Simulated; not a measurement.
## As: geometry relaxation (part 2 of 2)

The same run, continued: As (slab, 4 atoms in the cell); DFT PBE+D3(BJ), scalar-relativistic, plane waves, PAW, no spin polarisation; cutoff 420 eV, 9×9×1 k-mesh, Gaussian smearing of 0.05 eV. The structure derives from an entry of the Crystallography Open Database. The input holds or restrains some coordinates.

Geometry of the input (Å; fractional positions):
```
3.5716  0.0000  0.0000
-1.7858  3.0931  0.0000
0.0000  0.0000  20.2951
As 0.3333  0.6667  0.2217
As 0.6667  0.3333  0.2906
As 0.6667  0.8333  0.4569
As 1.0000  0.5000  0.5257
```

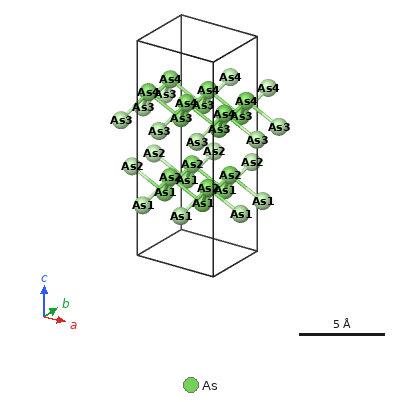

**Figure 1.** The geometry at step 2 of the log (ball-and-stick view of the 2 × 2 repeat of the cell, with the vacuum cut short, seen slightly off an axis; neighbours outside the cell are drawn fainter; atoms are numbered from 1 in the order of the input).

**What the program printed, continued**
```
SCF iter   1: F=—  HF=-19425.587547 eV  |F-HF|=—  |Δ(HF+E_count)|=         —  Δρ=4.09e-3  dr2=1.44e-2  ethr=2.41e-4  p=-0.000 e·Å  D=-1.89e-5 V/Å  ΔV_dip=0.00 eV  dr2_dipole=1.88e-4  V_vac-E_F(+/−)=4.51/4.51 eV  ⟨swp⟩=5.2  Hψ=2788  notcnv=0  defer=31
efield: sawtooth ramp at fractional position 0.8537 (handed on by an earlier solve), width 0.0400; the density the first Hamiltonian is built on has a dipole p = -0.000 e·Å; the dipole correction subtracts the counter field D = -1.89e-5 V/Å, which shifts the + side's vacuum level by +0.00 eV against the − side's; the planar-averaged density in the ramp window peaks in size at 5.6e-7 e/Å³
preconditioner: auto → Resta (q_TF=auto, 2.190 Å⁻¹)  ε∞=2.6  [insulator: Δε(μ)=0.734 eV  Ē_g=8.875 eV  σ=0.050 eV  W_gap=1.00  n_scr=44 (ndim 8)  ℏωp=11.1 eV  f_vac=0.549  D(μ)=0.00/eV (n_scr^D=0)  ε∞_Penn≈2.6  vacuum switching on, ρ_ref=5.7e-3 e/Å³]
SCF iter   2: F=—  HF=-19425.588672 eV  |F-HF|=—  |Δ(HF+E_count)|=   1.13e-3  Δρ=2.15e-3  dr2=4.33e-3  ethr=2.41e-5  p=0.004 e·Å  D=3.28e-3 V/Å  ΔV_dip=-0.07 eV  dr2_dipole=3.58e-4  V_vac-E_F(+/−)=4.46/4.52 eV  ⟨swp⟩=1.1  Hψ=1111  notcnv=0  defer=35
SCF iter   3: F=—  HF=-19425.590001 eV  |F-HF|=—  |Δ(HF+E_count)|=   1.33e-3  Δρ=9.62e-4  dr2=6.18e-3  ethr=7.22e-6  p=-0.005 e·Å  D=-4.09e-3 V/Å  ΔV_dip=0.08 eV  dr2_dipole=1.89e-3  V_vac-E_F(+/−)=4.56/4.48 eV  ⟨swp⟩=2.2  Hψ=1171  notcnv=0  defer=36
SCF iter   4: F=—  HF=-19425.589512 eV  |F-HF|=—  |Δ(HF+E_count)|=   4.89e-4  Δρ=1.84e-4  dr2=3.63e-4  ethr=7.22e-6  p=0.002 e·Å  D=1.45e-3 V/Å  ΔV_dip=-0.03 eV  dr2_dipole=1.16e-4  V_vac-E_F(+/−)=4.50/4.53 eV  ⟨swp⟩=2.0  Hψ=978  notcnv=0  defer=36
SCF iter   5: F=—  HF=-19425.589476 eV  |F-HF|=—  |Δ(HF+E_count)|=   3.64e-5  Δρ=9.89e-5  dr2=4.57e-5  ethr=6.06e-7  p=0.000 e·Å  D=9.17e-5 V/Å  ΔV_dip=-0.00 eV  dr2_dipole=1.59e-6  V_vac-E_F(+/−)=4.51/4.51 eV  ⟨swp⟩=2.0  Hψ=983  notcnv=0  defer=36
SCF iter   6: F=—  HF=-19425.589458 eV  |F-HF|=—  |Δ(HF+E_count)|=   1.78e-5  Δρ=2.81e-5  dr2=2.10e-6  ethr=7.62e-8  p=0.000 e·Å  D=9.36e-5 V/Å  ΔV_dip=-0.00 eV  dr2_dipole=6.41e-9  V_vac-E_F(+/−)=4.51/4.51 eV  ⟨swp⟩=2.2  Hψ=1142  notcnv=0  defer=40
SCF iter   7: F=-19425.589459 eV  HF=-19425.589459 eV  |F-HF|=2.83e-7  |Δ(HF+E_count)|=   4.38e-7  Δρ=9.52e-6  dr2=2.32e-7  ethr=4.95e-10  p=0.000 e·Å  D=3.14e-5 V/Å  ΔV_dip=-0.00 eV  dr2_dipole=3.94e-10  V_vac-E_F(+/−)=4.51/4.51 eV  ⟨swp⟩=13.3  Hψ=7054  notcnv=0
SCF 3 converged in 7 iterations: F = -19425.589459 eV  dr2 = 2.32e-7
  greatest PAW one-centre occupation: 0.999 electrons in one spin orbital (limit 2), on the As atom at site 1 (counted from 0), in its partial waves of l = 2
relax step   3: F+E_penalty+E_count = -19425.58945882 eV  Δ(F+E_penalty+E_count) = -9.543e-4 eV  max|allowed force component| = 5.546e-3 eV/Å  Δτ_max = 0.1152 Å  (7 SCF iters, dr2 threshold 2.97e-7 eV, accepted)
SCF iter   1: F=—  HF=-19425.589423 eV  |F-HF|=—  |Δ(HF+E_count)|=         —  Δρ=1.35e-3  dr2=1.53e-3  ethr=2.52e-5  p=0.000 e·Å  D=3.16e-5 V/Å  ΔV_dip=-0.00 eV  dr2_dipole=1.75e-5  V_vac-E_F(+/−)=4.53/4.53 eV  ⟨swp⟩=3.1  Hψ=2000  notcnv=0  defer=40
efield: sawtooth ramp at fractional position 0.8537 (handed on by an earlier solve), width 0.0400; the density the first Hamiltonian is built on has a dipole p = 0.000 e·Å; the dipole correction subtracts the counter field D = 3.16e-5 V/Å, which shifts the + side's vacuum level by -0.00 eV against the − side's; the planar-averaged density in the ramp window peaks in size at 4.2e-7 e/Å³
preconditioner: auto → Resta (q_TF=auto, 2.190 Å⁻¹)  ε∞=2.6  [insulator: Δε(μ)=0.778 eV  Ē_g=8.870 eV  σ=0.050 eV  W_gap=1.00  n_scr=44 (ndim 8)  ℏωp=11.1 eV  f_vac=0.547  D(μ)=0.00/eV (n_scr^D=0)  ε∞_Penn≈2.6  vacuum switching on, ρ_ref=5.7e-3 e/Å³]
SCF iter   2: F=—  HF=-19425.589548 eV  |F-HF|=—  |Δ(HF+E_count)|=   1.25e-4  Δρ=7.08e-4  dr2=4.56e-4  ethr=2.56e-6  p=-0.001 e·Å  D=-9.79e-4 V/Å  ΔV_dip=0.02 eV  dr2_dipole=2.81e-5  V_vac-E_F(+/−)=4.54/4.52 eV  ⟨swp⟩=1.4  Hψ=1111  notcnv=0  defer=40
SCF iter   3: F=—  HF=-19425.589682 eV  |F-HF|=—  |Δ(HF+E_count)|=   1.34e-4  Δρ=3.11e-4  dr2=6.15e-4  ethr=7.60e-7  p=0.001 e·Å  D=1.11e-3 V/Å  ΔV_dip=-0.02 eV  dr2_dipole=1.46e-4  V_vac-E_F(+/−)=4.51/4.53 eV  ⟨swp⟩=2.0  Hψ=1015  notcnv=0  defer=40
SCF iter   4: F=—  HF=-19425.589634 eV  |F-HF|=—  |Δ(HF+E_count)|=   4.75e-5  Δρ=5.62e-5  dr2=3.41e-5  ethr=7.60e-7  p=-0.001 e·Å  D=-4.97e-4 V/Å  ΔV_dip=0.01 eV  dr2_dipole=1.31e-5  V_vac-E_F(+/−)=4.53/4.52 eV  ⟨swp⟩=2.0  Hψ=970  notcnv=0  defer=40
SCF iter   5: F=—  HF=-19425.589605 eV  |F-HF|=—  |Δ(HF+E_count)|=   2.95e-5  Δρ=3.21e-5  dr2=5.32e-6  ethr=5.69e-8  p=-0.000 e·Å  D=-1.00e-5 V/Å  ΔV_dip=0.00 eV  dr2_dipole=3.70e-7  V_vac-E_F(+/−)=4.53/4.53 eV  ⟨swp⟩=2.0  Hψ=1001  notcnv=0  defer=40
SCF iter   6: F=—  HF=-19425.589623 eV  |F-HF|=—  |Δ(HF+E_count)|=   1.79e-5  Δρ=9.41e-6  dr2=2.77e-7  ethr=8.86e-9  p=-0.000 e·Å  D=-2.51e-5 V/Å  ΔV_dip=0.00 eV  dr2_dipole=4.12e-9  V_vac-E_F(+/−)=4.53/4.52 eV  ⟨swp⟩=2.0  Hψ=1015  notcnv=0  defer=40
SCF iter   7: F=—  HF=-19425.589623 eV  |F-HF|=—  |Δ(HF+E_count)|=   6.53e-8  Δρ=2.92e-6  dr2=3.27e-8  ethr=4.62e-10  p=-0.000 e·Å  D=-6.46e-6 V/Å  ΔV_dip=0.00 eV  dr2_dipole=8.46e-10  V_vac-E_F(+/−)=4.52/4.52 eV  ⟨swp⟩=2.0  Hψ=1587  notcnv=0  defer=40
SCF iter   8: F=-19425.589623 eV  HF=-19425.589623 eV  |F-HF|=1.30e-9  |Δ(HF+E_count)|=   2.82e-8  Δρ=9.01e-7  dr2=2.21e-9  ethr=1.50e-11  p=-0.000 e·Å  D=-3.13e-6 V/Å  ΔV_dip=0.00 eV  dr2_dipole=2.05e-10  V_vac-E_F(+/−)=4.52/4.52 eV  ⟨swp⟩=14.1  Hψ=5843  notcnv=0
SCF 4 converged in 8 iterations: F = -19425.589623 eV  dr2 = 2.21e-9
relax step   4: F+E_penalty+E_count = -19425.58962261 eV  Δ(F+E_penalty+E_count) = -1.638e-4 eV  max|allowed force component| = 4.688e-3 eV/Å  Δτ_max = 0.0369 Å  (8 SCF iters, accepted)
SCF iter   1: F=—  HF=-19425.589633 eV  |F-HF|=—  |Δ(HF+E_count)|=         —  Δρ=1.34e-4  dr2=1.55e-5  ethr=2.50e-7  p=-0.000 e·Å  D=-3.15e-6 V/Å  ΔV_dip=0.00 eV  dr2_dipole=2.33e-7  V_vac-E_F(+/−)=4.52/4.52 eV  ⟨swp⟩=2.4  Hψ=2000  notcnv=0  defer=37
efield: sawtooth ramp at fractional position 0.8537 (handed on by an earlier solve), width 0.0400; the density the first Hamiltonian is built on has a dipole p = -0.000 e·Å; the dipole correction subtracts the counter field D = -3.15e-6 V/Å, which shifts the + side's vacuum level by +0.00 eV against the − side's; the planar-averaged density in the ramp window peaks in size at 4.1e-7 e/Å³
preconditioner: auto → Resta (q_TF=auto, 2.190 Å⁻¹)  ε∞=2.6  [insulator: Δε(μ)=0.772 eV  Ē_g=8.868 eV  σ=0.050 eV  W_gap=1.00  n_scr=44 (ndim 8)  ℏωp=11.1 eV  f_vac=0.547  D(μ)=0.00/eV (n_scr^D=0)  ε∞_Penn≈2.6  vacuum switching on, ρ_ref=5.7e-3 e/Å³]
SCF iter   2: F=—  HF=-19425.589607 eV  |F-HF|=—  |Δ(HF+E_count)|=   2.60e-5  Δρ=7.02e-5  dr2=4.68e-6  ethr=2.59e-8  p=0.000 e·Å  D=1.13e-4 V/Å  ΔV_dip=-0.00 eV  dr2_dipole=4.31e-7  V_vac-E_F(+/−)=4.52/4.52 eV  ⟨swp⟩=1.2  Hψ=1109  notcnv=0  defer=38
SCF iter   3: F=—  HF=-19425.589626 eV  |F-HF|=—  |Δ(HF+E_count)|=   1.92e-5  Δρ=3.26e-5  dr2=5.54e-6  ethr=7.80e-9  p=-0.000 e·Å  D=-1.14e-4 V/Å  ΔV_dip=0.00 eV  dr2_dipole=1.57e-6  V_vac-E_F(+/−)=4.52/4.52 eV  ⟨swp⟩=2.0  Hψ=1011  notcnv=0  defer=38
SCF iter   4: F=—  HF=-19425.589626 eV  |F-HF|=—  |Δ(HF+E_count)|=   3.43e-7  Δρ=6.17e-6  dr2=4.39e-7  ethr=7.80e-9  p=0.000 e·Å  D=4.99e-5 V/Å  ΔV_dip=-0.00 eV  dr2_dipole=1.36e-7  V_vac-E_F(+/−)=4.52/4.52 eV  ⟨swp⟩=2.0  Hψ=967  notcnv=0  defer=38
SCF iter   5: F=—  HF=-19425.589626 eV  |F-HF|=—  |Δ(HF+E_count)|=   4.63e-8  Δρ=3.18e-6  dr2=5.14e-8  ethr=7.31e-10  p=0.000 e·Å  D=2.40e-6 V/Å  ΔV_dip=-0.00 eV  dr2_dipole=2.25e-9  V_vac-E_F(+/−)=4.52/4.52 eV  ⟨swp⟩=2.0  Hψ=992  notcnv=0  defer=38
SCF iter   6: F=-19425.589626 eV  HF=-19425.589626 eV  |F-HF|=6.55e-11  |Δ(HF+E_count)|=   1.46e-9  Δρ=9.06e-7  dr2=2.07e-9  ethr=1.50e-11  p=0.000 e·Å  D=3.01e-6 V/Å  ΔV_dip=-0.00 eV  dr2_dipole=6.82e-13  V_vac-E_F(+/−)=4.52/4.52 eV  ⟨swp⟩=10.7  Hψ=5688  notcnv=0
SCF 5 converged in 6 iterations: F = -19425.589626 eV  dr2 = 2.07e-9
relax step   5: F+E_penalty+E_count = -19425.58962573 eV  Δ(F+E_penalty+E_count) = -3.120e-6 eV  max|allowed force component| = 9.862e-4 eV/Å  Δτ_max = 0.0037 Å  (6 SCF iters, accepted)
SCF converged after 6 iterations
Free energy (F): -19425.589626 eV
Harris-Foulkes:  -19425.589626 eV  (|F-HF|=6.55e-11)
Internal energy: -19425.589626 eV  (E = F + TS)
E sigma→0 (E₀):  -19425.589626 eV
Fermi energy:    1.281713 eV
Dipole field:    D = 0.000002 V/Å  (p = 0.000002 e·Å, saw-weighted, corrected)
Work function:   Φ+ = 4.5235 eV   Φ− = 4.5235 eV
Levels:          The Fermi level and band energies are counted from a zero that moves with the ramp; work functions are not
--- Per-component energies (eV) ---
  E_band       = -1482.030799
  E_kinetic    = 409.593054
  E_local      = -42540.976860  (includes V_loc(G=0)·N_el)
  E_nonlocal   = -2682.966317
  E_hartree    = 21357.828260
  E_xc         = -316.205390
  E_vxc        = -315.685351  (∫ρ·V_xc dr)
  E_paw        = -7338.145220  (= ΣΔE_a)
  E_vpaw       = 932.345836  (= ΣTr[D̂ρ^β])
  E_aug_tail   = 0.000028  (compensation charges beyond the density's cutoff)
  E_efield     = 0.000000  (sawtooth field / dipole correction)
  E_vefield    = 0.000016  (∫n·V_field dr)
  E_ewald      = 11686.401227
  E_disp       = -1.118408  (pairwise vdW)
  E_smearing   = -0.000000  (= −TS)
  E_closure    = 0.000000  (closes the sum)
  Σ components = -19425.589626   (vs F -19425.589626, Δ=0.00e0)
--- Forces (eV/Å), atoms counted from 1 ---
  atom   1  As     0.00899522     0.00519339     0.00100685
  atom   2  As     0.00411390     0.00237516    -0.00098615
  atom   3  As    -0.00411379    -0.00237510     0.00046683
  atom   4  As    -0.00899486    -0.00519319    -0.00047010
  max |Σ_I F_I| component: 1.74e-5 eV/Å
--- Band table (eV; the first three rows and the last of 25) ---
  k-point 0: bands = ["-34.7158", "-34.7157", "-34.7148", "-34.7144", "-34.6749", "-34.6746", "-34.6737", "-34.6736", "-34.6316", "-34.6310", "-34.5979", "-34.5973", "-34.5965", "-34.5964", "-34.5610", "-34.5606", "-34.5451", "-34.5450", "-34.5440", "-34.5434", "-13.2540", "-13.1107", "-7.2634", "-6.4293", "-0.9413", "0.4274", "0.4742", "0.5202", "0.5639", "0.7512", "2.4333", "3.1411", "3.8721", "3.9647", "4.0507", "4.1369"]
  k-point 1: bands = ["-34.7151", "-34.7151", "-34.7113", "-34.7110", "-34.6739", "-34.6736", "-34.6712", "-34.6711", "-34.6309", "-34.6305", "-34.5988", "-34.5986", "-34.5972", "-34.5971", "-34.5622", "-34.5619", "-34.5482", "-34.5479", "-34.5449", "-34.5447", "-13.0852", "-12.9430", "-7.2017", "-6.4322", "-1.1409", "-0.8731", "-0.5945", "0.1380", "0.1424", "0.8910", "3.0191", "3.3995", "3.9817", "4.3403", "4.3712", "4.5115"]
  k-point 2: bands = ["-34.7139", "-34.7139", "-34.7015", "-34.7014", "-34.6710", "-34.6707", "-34.6640", "-34.6639", "-34.6288", "-34.6287", "-34.6036", "-34.6035", "-34.5981", "-34.5978", "-34.5672", "-34.5669", "-34.5573", "-34.5568", "-34.5456", "-34.5455", "-12.5877", "-12.4495", "-7.1484", "-6.6260", "-2.7805", "-2.3850", "-0.5701", "-0.5358", "-0.4427", "0.5393", "2.2508", "2.7312", "4.6259", "4.8345", "4.8529", "5.3410"]
  k-point 24: bands = ["-34.7112", "-34.7109", "-34.6806", "-34.6804", "-34.6476", "-34.6474", "-34.6425", "-34.6416", "-34.6326", "-34.6325", "-34.6195", "-34.6194", "-34.6109", "-34.6104", "-34.5878", "-34.5877", "-34.5669", "-34.5669", "-34.5469", "-34.5463", "-10.6147", "-10.4759", "-8.8245", "-8.6961", "-3.2722", "-3.1965", "-2.1212", "-1.8754", "-1.2385", "-0.9491", "2.8038", "3.1021", "3.4929", "3.9006", "4.8476", "4.9642"]
--- Relaxed structure (5 steps of the walk, 5 accepted, 0 SCFs on fresh bases) ---
  F+E_penalty+E_count = -19425.58962573 eV   max|allowed force component| = 9.862e-4 eV/Å
  atoms:
    - { symbol: As, position: [0.3333333332999999, 0.6666666666500002, 0.2217281358] }
    - { symbol: As, position: [0.6666666667000001, 0.33333333335000004, 0.29048434716968213] }
    - { symbol: As, position: [0.6666666667000001, 0.8333333333500001, 0.44340924127507025] }
    - { symbol: As, position: [1.0, 0.5, 0.5121634204623182] }
```

**Trajectory as extended XYZ (Å, eV, eV/Å), 5 frames, from step=1 to step=5**
```
4
Lattice="3.5716 0.0000 0.0000 -1.7858 3.0931 0.0000 0.0000 0.0000 20.2951" Properties=species:S:1:pos:R:3:forces:R:3 step=1 energy=-19425.58046
As    0.0000    2.0621    4.5000    0.0063   0.0037   0.0216
As    1.7858    1.0310    5.8969    0.0048   0.0028   0.0385
As    0.8929    2.5776    9.2723   -0.0048  -0.0028  -0.0403
As    2.6787    1.5466   10.6691   -0.0063  -0.0037  -0.0198
4
Lattice="3.5716 0.0000 0.0000 -1.7858 3.0931 0.0000 0.0000 0.0000 20.2951" Properties=species:S:1:pos:R:3:forces:R:3 step=2 energy=-19425.58850
As    0.0000    2.0621    4.5000    0.0084   0.0048   0.0893
As    1.7858    1.0310    5.9023    0.0050   0.0029  -0.0690
As    0.8929    2.5776    9.0780   -0.0050  -0.0029   0.0171
As    2.6787    1.5466   10.4762   -0.0083  -0.0048  -0.0374
4
Lattice="3.5716 0.0000 0.0000 -1.7858 3.0931 0.0000 0.0000 0.0000 20.2951" Properties=species:S:1:pos:R:3:forces:R:3 step=3 energy=-19425.58946
As    0.0000    2.0621    4.5000    0.0092   0.0053  -0.0132
As    1.7858    1.0310    5.8944    0.0036   0.0021   0.0030
As    0.8929    2.5776    8.9661   -0.0036  -0.0021   0.0047
As    2.6787    1.5466   10.3610   -0.0092  -0.0053   0.0055
4
Lattice="3.5716 0.0000 0.0000 -1.7858 3.0931 0.0000 0.0000 0.0000 20.2951" Properties=species:S:1:pos:R:3:forces:R:3 step=4 energy=-19425.58962
As    0.0000    2.0621    4.5000    0.0090   0.0052  -0.0034
As    1.7858    1.0310    5.8951    0.0041   0.0024   0.0047
As    0.8929    2.5776    9.0028   -0.0041  -0.0024  -0.0027
As    2.6787    1.5466   10.3980   -0.0090  -0.0052   0.0015
4
Lattice="3.5716 0.0000 0.0000 -1.7858 3.0931 0.0000 0.0000 0.0000 20.2951" Properties=species:S:1:pos:R:3:forces:R:3 step=5 energy=-19425.58963
As    0.0000    2.0621    4.5000    0.0090   0.0052   0.0010
As    1.7858    1.0310    5.8954    0.0041   0.0024  -0.0010
As    0.8929    2.5776    8.9990   -0.0041  -0.0024   0.0005
As    2.6787    1.5466   10.3944   -0.0090  -0.0052  -0.0005
```

**Summary**

| quantity | value |
| --- | --- |
| outcome | converged under the restraints of the input |
| electrons treated | 60 |
| free energy | −19425.5896 eV |
| vacuum level above the Fermi level, top face | 4.52 eV |
| vacuum level above the Fermi level, bottom face | 4.52 eV |
| Fermi energy | 1.282 eV |
| gap on the k-point mesh | 0.77 eV |
| final volume | 224.21 Å³ |
| vacuum level above the Fermi level (upper face) | 4.52 eV |
| largest force (length of the vector) at the end, held atoms and coordinates included | 0.010 eV/Å |
| hardware | 4 threads of Intel Xeon (Emerald Rapids), 16 GiB of memory available, shared host |
| wall time | 14 s (CPU time 53 s) |
| peak memory | 0.62 GiB |
